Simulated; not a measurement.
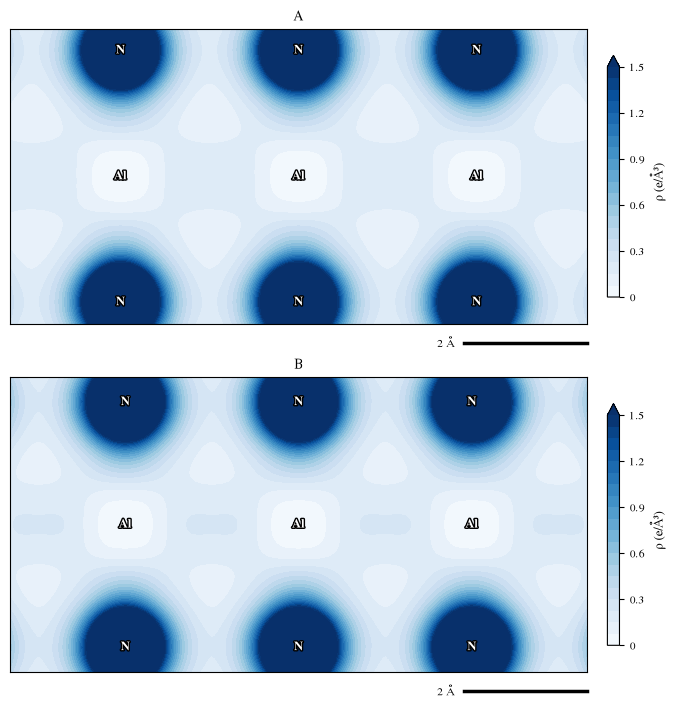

AlN. The valence electron density of two cells that differ in size, on the (011̄) plane of each (indices in the axes of the calculation cell), at one length scale and on one colour scale; one has 7.9 and the other 8.6 Å³ an atom.

Level of theory: Kohn-Sham DFT of a periodic cell, PBE0, built-in PAW.

The density is the valence pseudo-density of a PAW calculation; it isn't the true density close to the nuclei.

The larger cell:

```cif
data_structure
_symmetry_space_group_name_H-M 'P 1'
_symmetry_Int_Tables_number 1
_cell_length_a 2.8963
_cell_length_b 2.8963
_cell_length_c 2.8963
_cell_angle_alpha 60.000
_cell_angle_beta 60.000
_cell_angle_gamma 60.000
_cell_volume 17.18
loop_
_atom_site_label
_atom_site_type_symbol
_atom_site_fract_x
_atom_site_fract_y
_atom_site_fract_z
_atom_site_occupancy
Al1 Al 0.50000 0.50000 0.50000 1
N1 N 0.00000 0.00000 0.00000 1
```

The smaller cell: a = 2.819 Å, b = 2.819 Å, c = 2.819 Å, α = 60.00°, β = 60.00°, γ = 60.00°.

Q: Which is the denser cell? Describe the effect of the change.

A: Panel B is the smaller cell, by 8 % in volume. From the larger cell to the smaller, the shortest Al–N contact goes from 2.05 to 1.99 Å, and the density at its midpoint from 0.51 to 0.56 e/Å³; the pressure goes from −12 to 10 GPa; the Kohn–Sham gap goes from 6.4 eV to 7.2 eV.

Of two timed runs behind this (PBE0 single point; inputs of 2 atoms), the shorter took 4.1 s of wall time and the longer 4.5 s, on 2 threads of Arm Neoverse V1. Launch command: `dft run input.yaml --threads 2 --pin off --max-ram 5632MiB --backend cpu --events-out ev --progress --plain --runs-dir out`. The hosts were shared, so the times are rough. The program was a development build.
